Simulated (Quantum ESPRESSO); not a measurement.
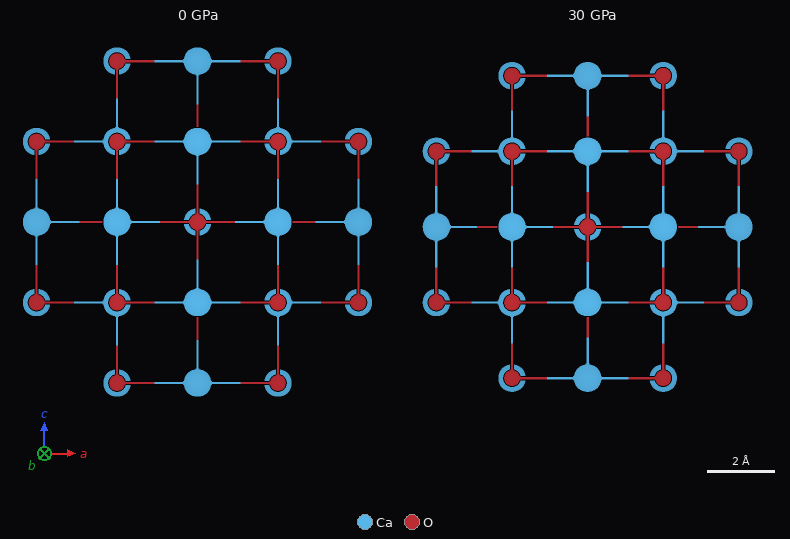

Solid CaO (set up in Fm-3m), relaxed (cell and atoms) at several target pressures. The picture shows the first and the last member. The picture is a ball-and-stick view of the conventional cell (4 times the calculation's cell), seen along the b axis. Lengths and directions refer to the drawn axes.

Computed with Quantum ESPRESSO 7.5: PBE, SSSP 1.3 efficiency PBE. (plane-wave cutoff 857.2 eV; k-point mesh 10 × 10 × 10; occupations fermi-dirac; smearing width 0.05 eV; no spin polarisation)

| pressure (GPa) | volume (Å³/atom) | a (Å) |
| --- | --- | --- |
| 0 | 14.060 | 4.827 |
| 2 | ? | ? |
| 5 | 13.469 | 4.759 |
| 10 | 12.989 | 4.701 |
| 20 | 12.234 | 4.608 |
| 30 | 11.656 | 4.535 |

**One row is withheld. What does the calculation give there?**

Murnaghan's form V = V₀(1 + B′P/B₀)^(−1/B′), with V₀ = 14.060 Å³ from the row at zero pressure, fits the other rows with B₀ = 107 GPa and B′ = 4.04 (largest miss 0.002 Å³). At 2 GPa it gives 14.060 × (1 + 4.04 × 2/107)^(−1/4.04) = 13.809 Å³ per atom. The calculation gives 13.806 Å³/atom (a = 4.798 Å). The estimate is 0.003 Å³/atom too high. From the first member to the last: Ca–Ca 3.413 → 3.206 Å, Ca–O 2.414 → 2.267 Å.

The whole series:

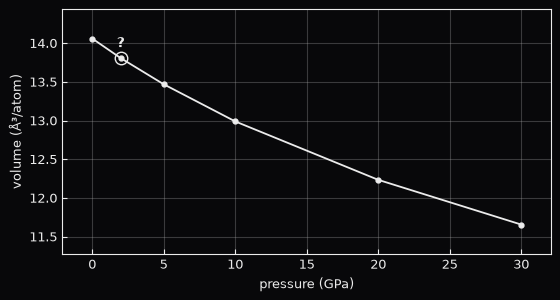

Each member starts from this one structure; whether another phase lies lower wasn't checked.

Timing: 6 timed runs behind this (PBE cell relaxation; inputs of 2 atoms) took 87 s to 2 min of wall time each (median 1.7 min), on one thread of Arm Neoverse V1. Launch command: `OMP_NUM_THREADS=1 pw.x -in pw.in > pw.out`. The hosts were shared with other jobs, which can slow a run.
